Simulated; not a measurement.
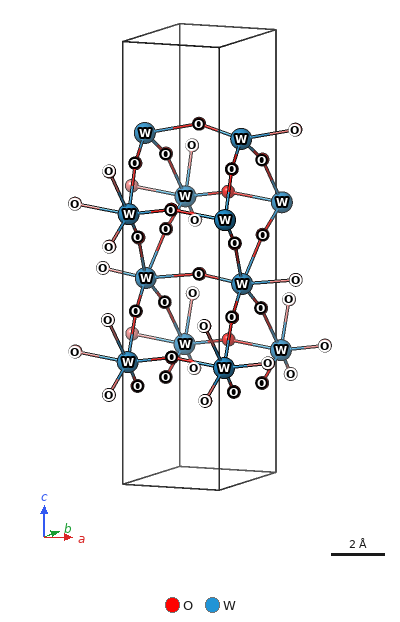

Figure 1. The structure as given in the input (ball-and-stick view of the cell of the calculation, with the vacuum cut short, seen slightly off an axis; neighbours outside the cell are drawn fainter). An atom can appear more than once, as a periodic image.

Band-structure calculation of WO3 (part 1 of 2)

WO3 (slab, 16 atoms in the cell), computed with DFT PBE, scalar-relativistic, plane waves, PAW, no spin polarisation.

The structure derives from an entry of the Crystallography Open Database. It belongs to a series of runs on one base structure; here: bands of the relaxed slab.

The input
```yaml
crystal:
  lattice:
    - [4.0145958818, 0.0, 0.0]
    - [0.0, 5.3429800228, 0.0]
    - [0.0, 0.0, 24.35021504]
  atoms:
    - { symbol: O, position: [0.0043521588, 0.7488009477, 0.2986456536] }
    - { symbol: O, position: [0.0043521588, 0.2511990523, 0.2986456536] }
    - { symbol: W, position: [0.0507003928, 0.0, 0.3438792088] }
    - { symbol: O, position: [0.5079743857, 0.0, 0.3554427175] }
    - { symbol: O, position: [-0.0092507309, 0.7542895524, 0.4165936487] }
    - { symbol: O, position: [-0.0092507309, 0.2457104476, 0.4165936487] }
    - { symbol: W, position: [0.9434208626, 0.5, 0.461499928] }
    - { symbol: O, position: [0.4996149783, 0.5, 0.4733282658] }
    - { symbol: O, position: [0.0115508049, 0.7442239666, 0.5330469058] }
    - { symbol: O, position: [0.0115508049, 0.2557760334, 0.5330469058] }
    - { symbol: W, position: [0.060496865, 0.0, 0.5775160435] }
    - { symbol: O, position: [0.5041084218, 0.0, 0.5889210972] }
    - { symbol: O, position: [-0.0048607692, 0.7699104655, 0.650950746] }
    - { symbol: O, position: [-0.0048607692, 0.2300895345, 0.650950746] }
    - { symbol: W, position: [0.9337369193, 0.5, 0.6904785838] }
    - { symbol: O, position: [0.4963642473, 0.5, 0.7104602471] }
basis:
  ecutwfc: 420
kpoints:
  mp_grid: { grid: [7, 5, 1] }
  band_path:
    path: [[0.5, 0, 0], [0, 0, 0], [0, 0.5, 0], [0.5, 0.5, 0], [0, 0, 0]]
    npoints: 12
hamiltonian:
  xc: pbe
scf:
  occupations: { method: gaussian, width: 0.05 }
  n_extra_bands: 38
output:
  forces: true
  eigenvalues: true
  populations: true
  fatbands: true
  write_density: true
  write_potential: true
  elf: true
  volumetric_format: npy
efield:
  axis: 3
  dipole_correction: true
  ramp_width: 0.04
```

Machine: 4 threads of Arm Neoverse V2, 24 GiB of memory available, shared host.

Launch command:
```bash
dft run input.yaml --threads 4 --pin off --max-ram 9216MiB --backend cpu --events-out ev --progress --plain --runs-dir out
```

Output
```
scf.n_extra_bands = 38 over 64 filled bands (N_el = 128.0): the run solves 102 bands
Engine: dft, aarch64-unknown-linux-gnu
Pseudopotentials: kind: paw
Pseudopotential: O, paw, valence charge 6, recommended cutoff 420 eV (normal), O.paw
Pseudopotential: W, paw, valence charge 14, recommended cutoff 420 eV (normal), W.paw
Functional definition: PBE
  parameter kappa = 0.804
  parameter beta = 0.06672455060314922
  exchange = pbe_x(kappa = kappa, mu = beta*pi^2/3)
  correlation = pbe_c(beta = beta)
Crystal: 16 atoms, lattice volume = 522.310 Å³
Basis set: ecut = 420 eV, 10165 PW (Γ), exchange–correlation on 54×72×360 points (8 copies of the dense FFT grid, shifted against one another)
Bands: 102, of which v1, the nominal top of the filled ones, is band 64 counted from 1 (63 counted from 0)
Symmetry: 2 space group operations
Space group: Pm (ITA 6), of the structure as read, at distance tolerance 8.1e-5 Å
k-points: 12 of 35 (time reversal used)
Non-local potential: O, projectors of the file, l = 0: 2, l = 1: 2, l = 2: 1
Non-local potential: W, projectors of the file, l = 0: 3, l = 1: 2, l = 2: 2, l = 3: 1
PAW form: soft (Blöchl's): semilocal exchange-correlation on the pseudo side does not see the compensation charge
PAW one-centre angular grid: O, 110 points (default); XC on 64 Gauss nodes
PAW one-centre angular grid: W, 590 points (default); XC on 64 Gauss nodes
Initial density: superposition of atomic densities (neutral atoms: chi_scale 0, normalization atom), corrected by the library's trained network
Initial wavefunctions: pseudopotential atomic-orbital guess
Functional: x = pbe(κ = 0.804, μ = 0.2195149727645171), c = pbe(β = 0.06672455060314922)
SCF iter   1: F=—  HF=-48347.846568 eV  |F-HF|=—  |Δ(HF+E_count)|=         —  Δρ=8.47e-3  dr2=3.32e0  ethr=1.77e-3  p=0.581 e·Å  D=2.01e-1 V/Å  ΔV_dip=-4.91 eV  dr2_dipole=1.56e0  V_vac-E_F(+/−)=4.24/9.14 eV  ⟨swp⟩=7.2  Hψ=5057  notcnv=0  defer=311
efield: sawtooth ramp at fractional position 0.9846 (placed from the atoms, in the widest stretch of the axis that holds none; the zero of the levels goes with the place), width 0.0400; the density the first Hamiltonian is built on has a dipole p = 0.581 e·Å; the dipole correction subtracts the counter field D = 2.01e-1 V/Å, which shifts the + side's vacuum level by -4.91 eV against the − side's; the planar-averaged density in the ramp window peaks in size at 2.2e-5 e/Å³
preconditioner: auto → LDOS  [metal: Δε(μ)=0.045 eV  Ē_g=13.740 eV  σ=0.050 eV  W_gap=0.41  n_scr=96 (ndim 8)  ℏωp=15.9 eV  f_vac=0.558  D(μ)=8.22/eV (n_scr^D=40)  β→1.0]
SCF iter   2: F=—  HF=-48348.039183 eV  |F-HF|=—  |Δ(HF+E_count)|=   1.93e-1  Δρ=1.87e-2  dr2=1.61e1  ethr=1.77e-3  p=0.608 e·Å  D=2.11e-1 V/Å  ΔV_dip=-5.13 eV  dr2_dipole=8.27e0  V_vac-E_F(+/−)=3.82/8.95 eV  ⟨swp⟩=2.0  Hψ=1527  notcnv=0  defer=372  recentre
SCF iter   3: F=—  HF=-48347.716452 eV  |F-HF|=—  |Δ(HF+E_count)|=   3.23e-1  Δρ=5.29e-3  dr2=5.28e-1  ethr=1.77e-3  p=0.591 e·Å  D=2.05e-1 V/Å  ΔV_dip=-4.99 eV  dr2_dipole=1.38e-1  V_vac-E_F(+/−)=4.09/9.08 eV  ⟨swp⟩=2.0  Hψ=1464  notcnv=0  defer=342
SCF iter   4: F=—  HF=-48347.687682 eV  |F-HF|=—  |Δ(HF+E_count)|=   2.88e-2  Δρ=3.39e-3  dr2=1.00e-1  ethr=4.12e-4  p=0.600 e·Å  D=2.08e-1 V/Å  ΔV_dip=-5.06 eV  dr2_dipole=1.99e-2  V_vac-E_F(+/−)=3.97/9.02 eV  ⟨swp⟩=2.1  Hψ=1291  notcnv=0  defer=373
SCF iter   5: F=—  HF=-48347.678141 eV  |F-HF|=—  |Δ(HF+E_count)|=   9.54e-3  Δρ=2.08e-3  dr2=7.19e-2  ethr=7.85e-5  p=0.604 e·Å  D=2.09e-1 V/Å  ΔV_dip=-5.09 eV  dr2_dipole=4.04e-2  V_vac-E_F(+/−)=3.91/9.00 eV  ⟨swp⟩=2.0  Hψ=1449  notcnv=0  defer=377
SCF iter   6: F=—  HF=-48347.678644 eV  |F-HF|=—  |Δ(HF+E_count)|=   5.03e-4  Δρ=1.42e-3  dr2=3.13e-2  ethr=5.61e-5  p=0.604 e·Å  D=2.09e-1 V/Å  ΔV_dip=-5.10 eV  dr2_dipole=1.37e-2  V_vac-E_F(+/−)=3.91/9.01 eV  ⟨swp⟩=1.0  Hψ=846  notcnv=0  defer=377
SCF iter   7: F=—  HF=-48347.678379 eV  |F-HF|=—  |Δ(HF+E_count)|=   2.65e-4  Δρ=9.87e-4  dr2=1.54e-2  ethr=2.45e-5  p=0.608 e·Å  D=2.11e-1 V/Å  ΔV_dip=-5.13 eV  dr2_dipole=7.57e-3  V_vac-E_F(+/−)=3.88/9.01 eV  ⟨swp⟩=1.2  Hψ=848  notcnv=0  defer=377
SCF iter   8: F=—  HF=-48347.678471 eV  |F-HF|=—  |Δ(HF+E_count)|=   9.20e-5  Δρ=7.55e-4  dr2=6.48e-3  ethr=1.21e-5  p=0.608 e·Å  D=2.11e-1 V/Å  ΔV_dip=-5.13 eV  dr2_dipole=2.39e-3  V_vac-E_F(+/−)=3.88/9.01 eV  ⟨swp⟩=1.0  Hψ=846  notcnv=0  defer=377
SCF iter   9: F=—  HF=-48347.679018 eV  |F-HF|=—  |Δ(HF+E_count)|=   5.47e-4  Δρ=5.41e-4  dr2=3.83e-3  ethr=5.06e-6  p=0.608 e·Å  D=2.11e-1 V/Å  ΔV_dip=-5.13 eV  dr2_dipole=9.21e-4  V_vac-E_F(+/−)=3.88/9.01 eV  ⟨swp⟩=1.2  Hψ=851  notcnv=0  defer=377
SCF iter  10: F=—  HF=-48347.678956 eV  |F-HF|=—  |Δ(HF+E_count)|=   6.18e-5  Δρ=3.96e-4  dr2=1.68e-3  ethr=3.00e-6  p=0.608 e·Å  D=2.11e-1 V/Å  ΔV_dip=-5.13 eV  dr2_dipole=1.51e-4  V_vac-E_F(+/−)=3.88/9.01 eV  ⟨swp⟩=1.3  Hψ=871  notcnv=0  defer=377
SCF iter  11: F=—  HF=-48347.678986 eV  |F-HF|=—  |Δ(HF+E_count)|=   2.97e-5  Δρ=2.10e-4  dr2=3.18e-4  ethr=1.31e-6  p=0.607 e·Å  D=2.10e-1 V/Å  ΔV_dip=-5.12 eV  dr2_dipole=1.54e-5  V_vac-E_F(+/−)=3.88/9.00 eV  ⟨swp⟩=2.0  Hψ=873  notcnv=0  defer=377
SCF iter  12: F=—  HF=-48347.679017 eV  |F-HF|=—  |Δ(HF+E_count)|=   3.12e-5  Δρ=1.35e-4  dr2=1.13e-4  ethr=2.48e-7  p=0.607 e·Å  D=2.10e-1 V/Å  ΔV_dip=-5.12 eV  dr2_dipole=1.67e-6  V_vac-E_F(+/−)=3.88/9.00 eV  ⟨swp⟩=2.0  Hψ=1351  notcnv=0  defer=377
SCF iter  13: F=—  HF=-48347.679015 eV  |F-HF|=—  |Δ(HF+E_count)|=   1.97e-6  Δρ=6.63e-5  dr2=2.47e-5  ethr=8.79e-8  p=0.607 e·Å  D=2.10e-1 V/Å  ΔV_dip=-5.12 eV  dr2_dipole=6.67e-7  V_vac-E_F(+/−)=3.88/9.00 eV  ⟨swp⟩=2.0  Hψ=1276  notcnv=0  defer=377
SCF iter  14: F=—  HF=-48347.678938 eV  |F-HF|=—  |Δ(HF+E_count)|=   7.76e-5  Δρ=2.68e-5  dr2=5.75e-6  ethr=1.93e-8  p=0.607 e·Å  D=2.10e-1 V/Å  ΔV_dip=-5.12 eV  dr2_dipole=8.65e-7  V_vac-E_F(+/−)=3.88/9.00 eV  ⟨swp⟩=2.0  Hψ=1751  notcnv=0  defer=377
SCF iter  15: F=—  HF=-48347.678942 eV  |F-HF|=—  |Δ(HF+E_count)|=   4.22e-6  Δρ=1.77e-5  dr2=2.43e-6  ethr=4.49e-9  p=0.607 e·Å  D=2.10e-1 V/Å  ΔV_dip=-5.12 eV  dr2_dipole=1.75e-7  V_vac-E_F(+/−)=3.88/9.00 eV  ⟨swp⟩=2.1  Hψ=1405  notcnv=0  defer=377
SCF iter  16: F=—  HF=-48347.678941 eV  |F-HF|=—  |Δ(HF+E_count)|=   4.77e-7  Δρ=7.41e-6  dr2=5.82e-7  ethr=1.90e-9  p=0.607 e·Å  D=2.10e-1 V/Å  ΔV_dip=-5.12 eV  dr2_dipole=2.52e-7  V_vac-E_F(+/−)=3.88/9.00 eV  ⟨swp⟩=2.0  Hψ=1236  notcnv=0  defer=377
SCF iter  17: F=—  HF=-48347.678942 eV  |F-HF|=—  |Δ(HF+E_count)|=   1.14e-6  Δρ=3.63e-6  dr2=1.25e-7  ethr=4.54e-10  p=0.607 e·Å  D=2.10e-1 V/Å  ΔV_dip=-5.12 eV  dr2_dipole=2.04e-8  V_vac-E_F(+/−)=3.88/9.00 eV  ⟨swp⟩=2.0  Hψ=1163  notcnv=0  defer=377
SCF iter  18: F=-48347.678943 eV  HF=-48347.678943 eV  |F-HF|=1.03e-7  |Δ(HF+E_count)|=   1.03e-7  Δρ=2.12e-6  dr2=3.01e-8  ethr=7.81e-11  p=0.607 e·Å  D=2.10e-1 V/Å  ΔV_dip=-5.12 eV  dr2_dipole=6.24e-9  V_vac-E_F(+/−)=3.88/9.00 eV  ⟨swp⟩=25.6  Hψ=11241  notcnv=0
SCF 1 converged in 18 iterations: F = -48347.678943 eV  dr2 = 3.01e-8
  greatest PAW one-centre occupation: 1.000 electrons in one spin orbital (limit 2), on the W atom at site 6 (counted from 0), in its partial waves of l = 0
```

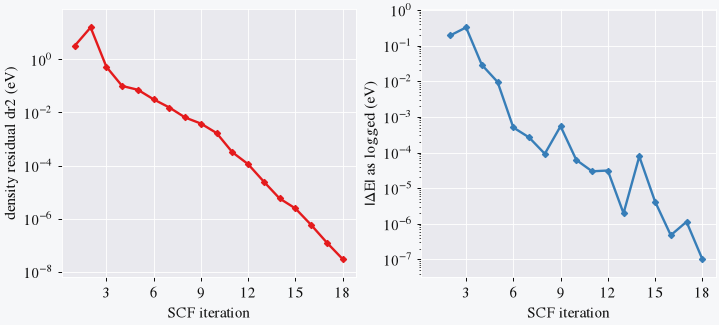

Figure 2. Convergence of the self-consistent field: density residual dr2 and size of the energy change against the SCF iteration. The residual comes down, with one marked jump up, by a factor of about 5, at step 2.

```
NSCF: frozen V_eff on 49 k-points
efield: sawtooth ramp at fractional position 0.9846 (kept from the solve that this one continues, or follows in the run), width 0.0400; the density the first Hamiltonian is built on has a dipole p = 0.607 e·Å; the dipole correction subtracts the counter field D = 2.10e-1 V/Å, which shifts the + side's vacuum level by -5.12 eV against the − side's; the planar-averaged density in the ramp window peaks in size at 3.2e-6 e/Å³
WARN: The output density's exchange-correlation potential varies sharply where the density is thin. Do not read a vacuum level from v_tot or v_xc, or from such a field of the output density. On a cell that repeats whose density bears no net charge and no dipole along the vacuum's axis use v_es (v_loc + v_h of the components); under efield.dipole_correction with no amplitude use v_es + v_field, which holds any external_charges[].barrier, or the levels of the report's work_function block, which leave it out; under a non-zero efield.amplitude the vacuum is tilted and has no level; on a cell that repeats and bears such a dipole with no correction it is tilted too, and efield.dipole_correction with no amplitude gives each side of its ramp a level where efield: is served; in a cell that repeats whose density bears a net charge (total_charge, or a fill off its count) it is curved and has none; of a slab under crystal.periodic whose density bears no net charge use v_es, which has a level on each side, short of where the two are joined; of another it falls or rises all the way out and has none; of a slab beside external_charges read slab_vacuum_level instead, which it has where they leave it neutral. The grid or the basis barely resolves most such structure, and the values can differ between equally converged runs; as a rule a tighter scf.convergence.dr2_threshold does not remove it. Where the density itself ripples (under the LDA too) a higher basis.ecutwfc lessens it. The files hold the spikes' plane waves up to the density's cutoff. Files: v_tot_of_output_density and the like, and their columns of v_z.tsv (output.write_potential); v_xc_of_output_density and the like, and their columns of v_comp_z.tsv (output.write_potential_components). Measured: with its Gaussian average of σ = 0.25 Å subtracted twice, the exchange-correlation potential is over 0.1 eV at 410 of the grid points where the equally averaged density (valence and model cores) is under 1e-3 e/Å³, and 0.722 eV at the most among them, at an averaged density of 9.6e-4 e/Å³. The input density's (outcome.potential() and, of a run that writes arrays, v_tot and v_xc) is over 0.1 eV, so measured, at 733 points of its own thin density, 0.725 eV at the most. See output.write_potential in the manual, Limitations
SCF converged after 18 iterations
Free energy (F): -48347.678943 eV
Harris-Foulkes:  -48347.678943 eV  (|F-HF|=1.03e-7)
Internal energy: -48347.667324 eV  (E = F + TS)
E sigma→0 (E₀):  -48347.673133 eV
Entropy (-TS):   -0.011619 eV (-0.726 meV/atom)
Fermi energy:    -0.728400 eV
Dipole field:    D = 0.210199 V/Å  (p = 0.606733 e·Å, saw-weighted, corrected)
Work function:   Φ+ = 3.8841 eV   Φ− = 9.0025 eV
Levels:          The Fermi level and band energies are counted from a zero that moves with the ramp; work functions are not
--- Per-component energies (eV) ---
  E_band       = -2345.017294
  E_kinetic    = 3859.142246
  E_local      = -92643.669034  (includes V_loc(G=0)·N_el)
  E_nonlocal   = 574.750883
  E_hartree    = 44420.699856
  E_xc         = -1932.582208
  E_vxc        = -2056.045711  (∫ρ·V_xc dr)
  E_paw        = -36141.178597  (= ΣΔE_a)
  E_vpaw       = -920.735707  (= ΣTr[D̂ρ^β])
  E_aug_tail   = 0.028656  (compensation charges beyond the density's cutoff)
  E_efield     = 0.063767  (sawtooth field / dipole correction)
  E_vefield    = 0.105974  (∫n·V_field dr)
  E_ewald      = 33515.077105
  E_smearing   = -0.011619  (= −TS)
  E_closure    = -0.000000  (closes the sum)
  Σ components = -48347.678943   (vs F -48347.678943, Δ=0.00e0)
--- Forces (eV/Å), atoms counted from 1 ---
  atom   1  O      0.00001474     0.00086593     0.00025349
  atom   2  O      0.00001474    -0.00086593     0.00025349
  atom   3  W     -0.00198725     0.00000000    -0.00011029
  atom   4  O      0.00151172     0.00000000    -0.00120097
  atom   5  O      0.00032478    -0.00070897     0.00157095
  atom   6  O      0.00032478     0.00070897     0.00157095
  atom   7  W     -0.00355965     0.00000000    -0.00185656
  atom   8  O      0.00251585     0.00000000    -0.00028026
  atom   9  O      0.00140679     0.00037080     0.00035859
  atom  10  O      0.00140679    -0.00037080     0.00035859
  atom  11  W     -0.00737872     0.00000000    -0.00365097
  atom  12  O      0.00425182     0.00000000    -0.00014308
  atom  13  O     -0.00007849     0.00002920     0.00272920
  atom  14  O     -0.00007849    -0.00002920     0.00272920
  atom  15  W      0.00011851     0.00000000    -0.00305065
  atom  16  O      0.00125180     0.00000000     0.00055628
  max |Σ_I F_I| component: 8.79e-5 eV/Å
--- Band table (eV; the first three rows and the last of 12) ---
```

Run time: the PBE single point behind this (16 atoms in its input) took 2.4 min of wall time on 4 threads of Arm Neoverse V2. The machine was shared with other jobs. The program was a development build.
